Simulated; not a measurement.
# Al15HgO24 (cell with a defect): what the fields show

```
Hg Al O
1.0
     4.80860    2.77625   -4.37491
     0.00000   -5.55249   -4.37491
    -4.80860    2.77625   -4.37491
Hg Al O
1 15 24
Direct
  0.87033 0.37033 0.37033
  0.35247 0.35268 0.85404
  0.35404 0.85247 0.35268
  0.85268 0.85404 0.85247
  0.64994 0.14994 0.14994
  0.15499 0.14241 0.65277
  0.15277 0.65499 0.14241
  0.64241 0.65277 0.65499
  0.35093 0.85093 0.85093
  0.85017 0.85565 0.35469
  0.85469 0.35017 0.85565
  0.35565 0.35469 0.35017
  0.14710 0.64710 0.64710
  0.64505 0.65414 0.14439
  0.64439 0.14505 0.65414
  0.15414 0.14439 0.14505
  0.59510 0.75139 0.90068
  0.09407 0.74568 0.40176
  0.10104 0.25040 0.90633
  0.58203 0.23301 0.40849
  0.59288 0.90867 0.24408
  0.09763 0.89920 0.75308
  0.13296 0.40578 0.22351
  0.59482 0.40252 0.74312
  0.40068 0.09510 0.75139
  0.90849 0.08203 0.23301
  0.90176 0.59407 0.74568
  0.40633 0.60104 0.25040
  0.25139 0.90068 0.09510
  0.75040 0.90633 0.60104
  0.73301 0.40849 0.08203
  0.24568 0.40176 0.59407
  0.74408 0.09288 0.90867
  0.24312 0.09482 0.40252
  0.25308 0.59763 0.89920
  0.72351 0.63296 0.40578
  0.40867 0.24408 0.09288
  0.90578 0.22351 0.63296
  0.90252 0.74312 0.09482
  0.39920 0.75308 0.59763
```

Spin-polarised.

Theory: DFT PBE, scalar-relativistic, plane waves, PAW.

Core electrons are frozen (PAW), and the valence fields are smoothed inside the atomic spheres.

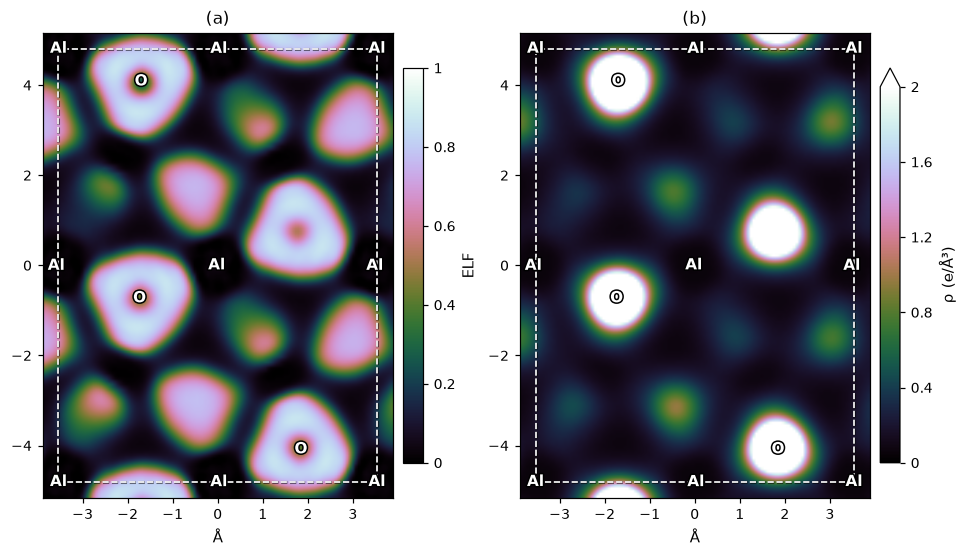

Figure 1. (a) ELF; (b) valence pseudo-density on the (110) plane of the calculation cell.

Read the bonding off the picture.

- The plane passes through Al and O nuclei.
- Atoms just off the plane (Al, 0.5 Å away and O, 0.3 Å away) can leave unmarked features too.
- Al–O (1.98 Å): the density is about 0.51 e/Å³ at the midpoint; the ELF peaks at about 0.85 in the valence shell of O, 0.7 Å from its nucleus, and is about 0.80 at the midpoint.
- Al–O (1.99 Å): ρ is about 0.49 e/Å³ halfway; the ELF peaks at about 0.85 in the valence shell of O, 0.7 Å from its nucleus, and is about 0.75 at the midpoint.
- Between the atoms the lowest density in this plane is 0.07 e/Å³.

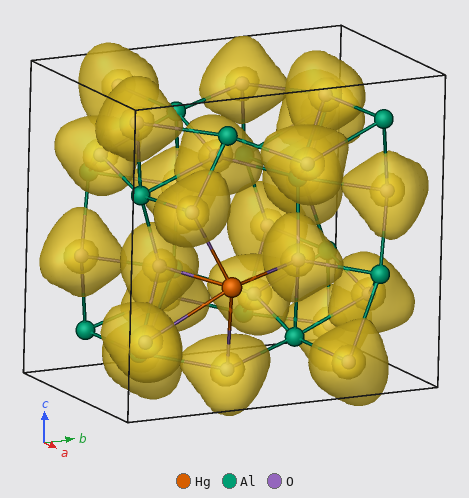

Figure 2. Isosurface of the electron localisation function at 0.7 (yellow), seen slightly off an axis. Only the valence region is drawn (cores and ρ < 0.01 e/Å³ removed). Sticks mark near contacts.

Describe the localisation domains.

The ELF exceeds this value in 24 regions on O in which the atom's valence shell and bonds are merged, counted in one cell of 40 atoms. Any copies at cell faces, edges or corners count once.


Al–O (1.82 Å): the ELF peaks at about 0.85 in the valence shell of O, 0.7 Å from its nucleus, and is about 0.85 at the midpoint. Hg–O (2.08 Å): the ELF peaks at about 0.80 in the valence shell of O, 0.6 Å from its nucleus, and drops to about 0.20 between the two atoms; no localised pair shows between them.

Timing: the PBE relaxation behind this (40 atoms in its input) took 37 s of wall time on 8 threads of Arm Neoverse V1, with a peak memory of 1.3 GiB. Command: `dft run input.yaml --threads 8 --pin off --max-ram 16384MiB --backend cpu --events-out ev --progress --plain --runs-dir out`. The host was shared, so the time is rough. The program was a development build.
